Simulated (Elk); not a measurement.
# SrN2: single-point calculation

System: SrN2 (I4/mmm, 3 atoms in the cell).
Method: DFT, LDA (Perdew-Wang), all-electron APW+lo, speed of light scaled, Dirac cores, scalar-relativistic bands (Elk 11.2.3 (patched build)).

The structure derives from an entry of the Crystallography Open Database. The run did not end well. It belongs to a series of runs on one base structure; here: speed of light scaled by 1.3.

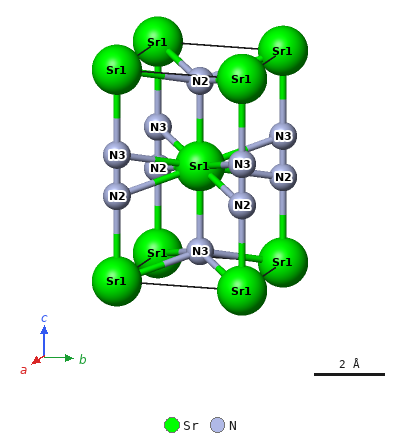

Figure 1. The structure (ball-and-stick view of the cell 2 times as large as that of the calculation, set on its symmetry axes, seen slightly off an axis; atoms are numbered from 1 in the order of the input). Near neighbours in the crystal (not all of them lie inside the picture): Sr has 10 N at 2.53 to 2.76 Å; N has 1 N at 1.23 Å and 5 Sr at 2.53 to 2.76 Å.

## Outcome

```json
{"quantity": "outcome", "value": "stopped at the time limit"}
{"quantity": "space group (tolerance 0.01 Å)", "value": "I4/mmm (139)"}
{"quantity": "hardware", "value": "1 thread of Arm Neoverse N1, 90 GiB of memory available, shared host"}
{"quantity": "wall time", "value": "15 min"}
{"quantity": "peak memory", "value": "0.21 GiB"}
```

The run was cut off by its time limit, so the output is incomplete.

## Input (elk.in)
```
tasks
  0
  21
  115
  110
  10

xctype
  3

rgkmax
  7.5

gmaxvr
  14.0

lmaxapw
  8

lmaxo
  6

lmaxi
  3

nrmtscf
  1.5

nempty
  6

epspot
  1e-06

epsengy
  1e-05

maxscl
  120

lradstp
  4

swidth
  0.002

solscf
  1.3

tforce
  .false.

sppath
  './'

avec
  -3.60172350723 3.60172350723 5.93619667529
  3.60172350723 -3.60172350723 5.93619667529
  3.60172350723 3.60172350723 -5.93619667529

atoms
  2
  'Sr.in'
  1
  0.000000000000 0.000000000000 0.000000000000   0.000 0.000 0.000
  'N.in'
  2
  0.402400000000 0.402400000000 0.000000000000   0.000 0.000 0.000
  0.597600000000 0.597600000000 0.000000000000   0.000 0.000 0.000

ngridk
  12 12 12

wplot
  120 100 1
  -0.55 0.3

plot1d
  9 40
  0.0000000000 0.0000000000 0.0000000000
  -0.0000000000 0.0000000000 0.5000000000
  0.2500000000 0.2500000000 0.2500000000
  0.0000000000 0.5000000000 -0.0000000000
  0.0000000000 0.0000000000 0.0000000000
  0.5000000000 0.5000000000 -0.5000000000
  0.3420331288 0.6579668712 -0.3420331288
  -0.3420331288 0.3420331288 0.3420331288
  0.0000000000 0.0000000000 0.0000000000
```

## Species file Sr.in
```
 'Sr'                                       : spsymb
 'strontium'                                : spname
  -38.0000                                  : spzn
   159721.4892                              : spmass
  0.324443E-06    1.5900    52.2837    600    : rminsp, rmt, rmaxsp, nrmt
  13                                        : nstsp
   1   0   1   2.00000  T                   : nsp, lsp, ksp, occsp, spcore
   2   0   1   2.00000  T
   2   1   1   2.00000  T
   2   1   2   4.00000  T
   3   0   1   2.00000  T
   3   1   1   2.00000  T
   3   1   2   4.00000  T
   3   2   2   4.00000  T
   3   2   3   6.00000  T
   4   0   1   2.00000  F
   4   1   1   2.00000  F
   4   1   2   4.00000  F
   5   0   1   2.00000  F
   1                                        : apword
    0.1500   0  F                           : apwe0, apwdm, apwve
   0                                        : nlx
   4                                        : nlorb
   0   2                                    : lorbl, lorbord
    0.1500   0  F                           : lorbe0, lorbdm, lorbve
    0.1500   1  F
   1   2                                    : lorbl, lorbord
    0.1500   0  F                           : lorbe0, lorbdm, lorbve
    0.1500   1  F
   0   2                                    : lorbl, lorbord
    0.1500   0  F                           : lorbe0, lorbdm, lorbve
   -1.5031   0  T
   1   2                                    : lorbl, lorbord
    0.1500   0  F                           : lorbe0, lorbdm, lorbve
   -0.8259   0  T
```

## Species file N.in
```
 'N'                                        : spsymb
 'nitrogen'                                 : spname
  -7.00000                                  : spzn
   25532.65216                              : spmass
  0.755929E-06    1.1000    34.9411    300    : rminsp, rmt, rmaxsp, nrmt
   4                                        : nstsp
   1   0   1   2.00000  T                   : nsp, lsp, ksp, occsp, spcore
   2   0   1   2.00000  F
   2   1   1   1.00000  F
   2   1   2   2.00000  F
   1                                        : apword
    0.1500   0  F                           : apwe0, apwdm, apwve
   0                                        : nlx
   3                                        : nlorb
   0   2                                    : lorbl, lorbord
    0.1500   0  F                           : lorbe0, lorbdm, lorbve
    0.1500   1  F
   1   2                                    : lorbl, lorbord
    0.1500   0  F                           : lorbe0, lorbdm, lorbve
    0.1500   1  F
   0   2                                    : lorbl, lorbord
    0.1500   0  F                           : lorbe0, lorbdm, lorbve
   -0.6770   0  T
```

Run as:
```bash
OMP_NUM_THREADS=1 elk
```

## INFO.OUT (set-up, first and last loops)
```
┌─────────────────────────┐
│ Elk code version 11.2.3 │
└─────────────────────────┘

All units are atomic (Hartree, Bohr, etc.)

┌─────────────────────────────────────────────────┐
│ Ground-state run starting from atomic densities │
└─────────────────────────────────────────────────┘

Lattice vectors :
  -3.601723507       3.601723507       5.936196675
   3.601723507      -3.601723507       5.936196675
   3.601723507       3.601723507      -5.936196675

Reciprocal lattice vectors :
  0.3899855019E-17  0.8722470360      0.5292265108
  0.8722470360      0.3899855019E-17  0.5292265108
  0.8722470360      0.8722470360     -0.1380689331E-16

Unit cell volume      :    308.0271612
Brillouin zone volume :   0.8052868210

Muffin-tin inner radius fraction :   0.1000000000E-01

Nuclei treated as point charges

Species : 1 (Sr)
 parameters loaded from : Sr.in
 name : strontium
 nuclear charge    :   -38.00000000
 electronic charge :    38.00000000
 atomic mass :    159721.4892
 muffin-tin radius :    1.590000000
 number of radial points in muffin-tin :    897
 inner part over the whole radius :   0.9481543137E-02
 number on inner part of muffin-tin    :    633
 approximate nuclear radius :   0.8067967193E-04
 number of mesh points to nuclear radius :    337
 atomic positions (lattice), magnetic fields (Cartesian) :
  1 :   0.00000000  0.00000000  0.00000000    0.00000000  0.00000000  0.00000000

Species : 2 (N)
 parameters loaded from : N.in
 name : nitrogen
 nuclear charge    :   -7.000000000
 electronic charge :    7.000000000
 atomic mass :    25532.65216
 muffin-tin radius :    1.100000000
 number of radial points in muffin-tin :    449
 inner part over the whole radius :   0.9171985120E-02
 number on inner part of muffin-tin    :    305
 approximate nuclear radius :   0.4939692610E-04
 number of mesh points to nuclear radius :    142
 atomic positions (lattice), magnetic fields (Cartesian) :
  1 :   0.40240000  0.40240000  0.00000000    0.00000000  0.00000000  0.00000000
  2 :  -0.40240000 -0.40240000  0.00000000    0.00000000  0.00000000  0.00000000

Total number of atoms per unit cell :    3
Total muffin-tin volume :    27.98815155
 ratio of muffin-tin to unit cell volume :   0.9086260911E-01

Spin treatment :
 spin-unpolarised

Number of Bravais lattice symmetries :   16
Number of crystal symmetries         :   16
Crystal has inversion symmetry
Real symmetric eigensolver will be used

k-point grid :     12    12    12
k-point offset :    0.000000000       0.000000000       0.000000000
k-point set is reduced with full crystal symmetry group
Total number of k-points :      163

Muffin-tin radius times maximum |G+k| :    7.500000000
 using average radius
Maximum |G+k| for APW functions       :    5.936675462
Maximum (1/2)|G+k|²                   :    17.62205777
Maximum |G| for potential and density :    14.00000000
Constant for pseudocharge density :    6
 order of it for each species :   13  12
 order of it for pair densities of each species (exact exchange by exxq0 0: 13) :   13   8
Radial integration step length :    4

G-vector grid sizes :     35    35    35
Number of G-vectors :    14287

Maximum angular momentum used for
 APW functions            :    8
 outer part of muffin-tin :    6
 inner part of muffin-tin :    3

Total nuclear charge    :   -52.00000000
Total core charge       :    32.00000000
Total valence charge    :    20.00000000
Total excess charge     :    0.000000000
Total electronic charge :    52.00000000

Effective Wigner radius, rₛ :    1.122446595

Number of empty states         :     18
Total number of valence states :     29
Total number of core states    :     32

Third-order local-orbitals added for an l without core states : T
Total number of local-orbitals :     24

Exchange-correlation functional :      3     0     0
 Perdew-Wang/Ceperley-Alder, Phys. Rev. B 45, 13244 (1992)
 gradient requirement :    0
 local density approximation (LDA)

Smearing type :    3
 Fermi-Dirac
Smearing width :   0.2000000000E-02
Effective electronic temperature (K) :    631.5500496

Mixing type :    3
 Broyden mixing, J. Phys. A: Math. Gen. 17, L317 (1984)

Kohn-Sham potential initialised from atomic data

┌──────────────────────────────┐
│ Self-consistent loop started │
└──────────────────────────────┘

┌─────────────────┐
│ Loop number : 1 │
└─────────────────┘

Energies :
 Fermi                       :     0.21207373739780
 sum of occupied eigenvalues :     -1909.5246219811
 electron kinetic            :      3317.6072051906
 core electron kinetic       :      3249.3502240060
 Coulomb                     :     -6470.0888593079
 Coulomb potential           :     -5074.6241147648
 nuclear-nuclear             :     -378.17113045945
 electron-nuclear            :     -7112.5478515744
 Hartree                     :      1020.6301227259
 Madelung                    :     -3932.7768019255
 xc potential                :     -152.50771240686
 exchange                    :     -109.60849108666
 correlation                 :     -4.4406984688146
 electron entropic           :    -0.75727167443221E-03
 total energy                :     -3266.5316009444

Density of states at Fermi energy :    56.92801124
 (states/Hartree/unit cell)

Estimated indirect band gap :   0.6185715664E-03
 from k-point 117 to k-point 141
Estimated direct band gap   :   0.9067568915E-02
 at k-point 94

Charges :
 core                        :    32.00000000
 valence                     :    20.00000000
 interstitial                :    10.37349336
 muffin-tins (core leakage)
  species : 1 (Sr)
   atom 1                    :    32.85209192     (  0.1360831166E-01)
  species : 2 (N)
   atom 1                    :    4.387207360     (  0.2838796696E-03)
   atom 2                    :    4.387207360     (  0.2838796696E-03)
 total in muffin-tins        :    41.62650664
 total calculated charge     :    51.98582612
 total charge                :    52.00000000
 error                       :   0.1417387595E-01

┌─────────────────┐
│ Loop number : 2 │
└─────────────────┘

Energies :
 Fermi                       :     0.21398325560469
 sum of occupied eigenvalues :     -1909.5020857515
 electron kinetic            :      3317.2305366916
 core electron kinetic       :      3249.2145558540
 Coulomb                     :     -6470.0778984209
 Coulomb potential           :     -5074.6028143469
 nuclear-nuclear             :     -378.17113045945
 electron-nuclear            :     -7112.5474083988
 Hartree                     :      1020.6406404374
 Madelung                    :     -3932.7764912474
 xc potential                :     -152.12980809621
 exchange                    :     -109.60343069017
 correlation                 :     -4.4404378783830
 electron entropic           :    -0.74974397392801E-03
 total energy                :     -3266.8919800417

Density of states at Fermi energy :    56.36056323
 (states/Hartree/unit cell)

Estimated indirect band gap :   0.6058205692E-03
 from k-point 117 to k-point 141
Estimated direct band gap   :   0.9164163889E-02
 at k-point 94

Charges :
 core                        :    32.00000000
 valence                     :    20.00000000
 interstitial                :    10.38139788
 muffin-tins (core leakage)
  species : 1 (Sr)
   atom 1                    :    32.85399084     (  0.1360213169E-01)
  species : 2 (N)
   atom 1                    :    4.382305640     (  0.2839440487E-03)
   atom 2                    :    4.382305640     (  0.2839440487E-03)
 total in muffin-tins        :    41.61860212
 total calculated charge     :    51.98583217
 total charge                :    52.00000000
 error                       :   0.1416782575E-01

RMS change in Kohn-Sham potential (target) :   0.1568359955     (  0.1000000000E-05)
Absolute change in total energy (target)   :   0.3603790973     (  0.1000000000E-04)

[... loops left out ...]

┌─────────────────┐
│ Loop number : 6 │
└─────────────────┘

Energies :
 Fermi                       :     0.31400061348132
 sum of occupied eigenvalues :     -1906.9228400936
 electron kinetic            :      3317.5375651249
 core electron kinetic       :      3249.4469481538
 Coulomb                     :     -6469.5162260858
 Coulomb potential           :     -5073.7384926751
 nuclear-nuclear             :     -378.17113045945
 electron-nuclear            :     -7112.3245916119
 Hartree                     :      1020.9794959855
 Madelung                    :     -3932.6469797483
 xc potential                :     -150.72191254336
 exchange                    :     -109.40588561375
 correlation                 :     -4.4302679640420
 electron entropic           :    -0.52821194005664E-03
 total energy                :     -3265.8153427507

Density of states at Fermi energy :    39.50784543
 (states/Hartree/unit cell)

Estimated indirect band gap :   0.7067000236E-03
 from k-point 109 to k-point 138
Estimated direct band gap   :   0.1324402980E-01
 at k-point 94

Charges :
 core                        :    32.00000000
 valence                     :    20.00000000
 interstitial                :    10.69055548
 muffin-tins (core leakage)
  species : 1 (Sr)
   atom 1                    :    32.92177189     (  0.1323413893E-01)
  species : 2 (N)
   atom 1                    :    4.193836316     (  0.2816473643E-03)
   atom 2                    :    4.193836316     (  0.2816473643E-03)
 total in muffin-tins        :    41.30944452
 total calculated charge     :    51.98620345
 total charge                :    52.00000000
 error                       :   0.1379654834E-01

RMS change in Kohn-Sham potential (target) :   0.1074623705E-01 (  0.1000000000E-05)
Absolute change in total energy (target)   :   0.5284169974     (  0.1000000000E-04)

┌─────────────────┐
│ Loop number : 7 │
└─────────────────┘
```

## File EVALCORE.OUT
```
Species :    1 (Sr), atom :    1
 n =  1, l =  0, k =  1 :   -579.1393632
 n =  2, l =  0, k =  1 :   -77.50270984
 n =  2, l =  1, k =  1 :   -70.57529339
 n =  2, l =  1, k =  2 :   -69.11824287
 n =  3, l =  0, k =  1 :   -11.49539271
 n =  3, l =  1, k =  1 :   -8.970529203
 n =  3, l =  1, k =  2 :   -8.747326783
 n =  3, l =  2, k =  2 :   -4.239806284
 n =  3, l =  2, k =  3 :   -4.199838615

Species :    2 (N), atom :    1
 n =  1, l =  0, k =  1 :   -13.47664990

Species :    2 (N), atom :    2
 n =  1, l =  0, k =  1 :   -13.47664990
```

## File LINENGY.OUT
```
Species : 1 (Sr), atom : 1
 APW functions :
  l = 0, energy derivative = 0 :   0.1500000000
  l = 1, energy derivative = 0 :   0.1500000000
  l = 2, energy derivative = 0 :   0.1500000000
  l = 3, energy derivative = 0 :   0.1500000000
  l = 4, energy derivative = 0 :   0.1500000000
  l = 5, energy derivative = 0 :   0.1500000000
  l = 6, energy derivative = 0 :   0.1500000000
  l = 7, energy derivative = 0 :   0.1500000000
  l = 8, energy derivative = 0 :   0.1500000000
 local-orbital functions :
  l.o. = 1, l = 0, energy derivative = 0 :   0.1500000000
  l.o. = 1, l = 0, energy derivative = 1 :   0.1500000000
  l.o. = 2, l = 1, energy derivative = 0 :   0.1500000000
  l.o. = 2, l = 1, energy derivative = 1 :   0.1500000000
  l.o. = 3, l = 0, energy derivative = 0 :   0.1500000000
  l.o. = 3, l = 0, energy derivative = 0 :   -1.503100000
  l.o. = 4, l = 1, energy derivative = 0 :   0.1500000000
  l.o. = 4, l = 1, energy derivative = 0 :  -0.8259000000

Species : 2 (N), atom : 1
 APW functions :
  l = 0, energy derivative = 0 :   0.1500000000
  l = 1, energy derivative = 0 :   0.1500000000
  l = 2, energy derivative = 0 :   0.1500000000
  l = 3, energy derivative = 0 :   0.1500000000
  l = 4, energy derivative = 0 :   0.1500000000
  l = 5, energy derivative = 0 :   0.1500000000
  l = 6, energy derivative = 0 :   0.1500000000
  l = 7, energy derivative = 0 :   0.1500000000
  l = 8, energy derivative = 0 :   0.1500000000
 local-orbital functions :
  l.o. = 1, l = 0, energy derivative = 0 :   0.1500000000
  l.o. = 1, l = 0, energy derivative = 1 :   0.1500000000
  l.o. = 2, l = 1, energy derivative = 0 :   0.1500000000
  l.o. = 2, l = 1, energy derivative = 1 :   0.1500000000
  l.o. = 3, l = 0, energy derivative = 0 :   0.1500000000
  l.o. = 3, l = 0, energy derivative = 0 :  -0.6770000000
  l.o. = 4, l = 1, energy derivative = 0 :   0.1500000000
  l.o. = 4, l = 1, energy derivative = 1 :   0.1500000000
  l.o. = 4, l = 1, energy derivative = 2 :   0.1500000000

Species : 2 (N), atom : 2
 APW functions :
  l = 0, energy derivative = 0 :   0.1500000000
  l = 1, energy derivative = 0 :   0.1500000000
  l = 2, energy derivative = 0 :   0.1500000000
  l = 3, energy derivative = 0 :   0.1500000000
  l = 4, energy derivative = 0 :   0.1500000000
  l = 5, energy derivative = 0 :   0.1500000000
  l = 6, energy derivative = 0 :   0.1500000000
  l = 7, energy derivative = 0 :   0.1500000000
  l = 8, energy derivative = 0 :   0.1500000000
 local-orbital functions :
  l.o. = 1, l = 0, energy derivative = 0 :   0.1500000000
  l.o. = 1, l = 0, energy derivative = 1 :   0.1500000000
  l.o. = 2, l = 1, energy derivative = 0 :   0.1500000000
  l.o. = 2, l = 1, energy derivative = 1 :   0.1500000000
  l.o. = 3, l = 0, energy derivative = 0 :   0.1500000000
  l.o. = 3, l = 0, energy derivative = 0 :  -0.6770000000
  l.o. = 4, l = 1, energy derivative = 0 :   0.1500000000
  l.o. = 4, l = 1, energy derivative = 1 :   0.1500000000
  l.o. = 4, l = 1, energy derivative = 2 :   0.1500000000
```

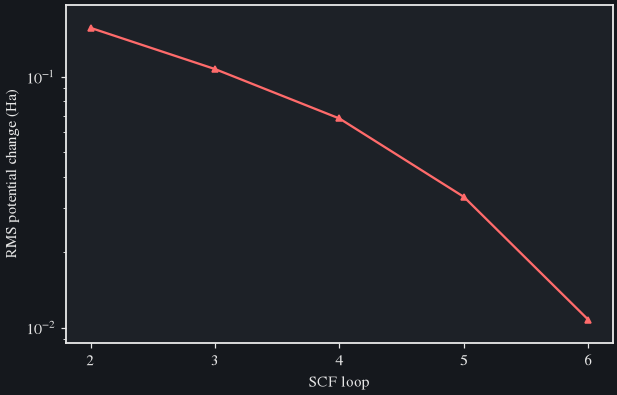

Figure 2. Convergence of the self-consistent field: RMS potential change against the SCF loop. The run ended after 6 loops.
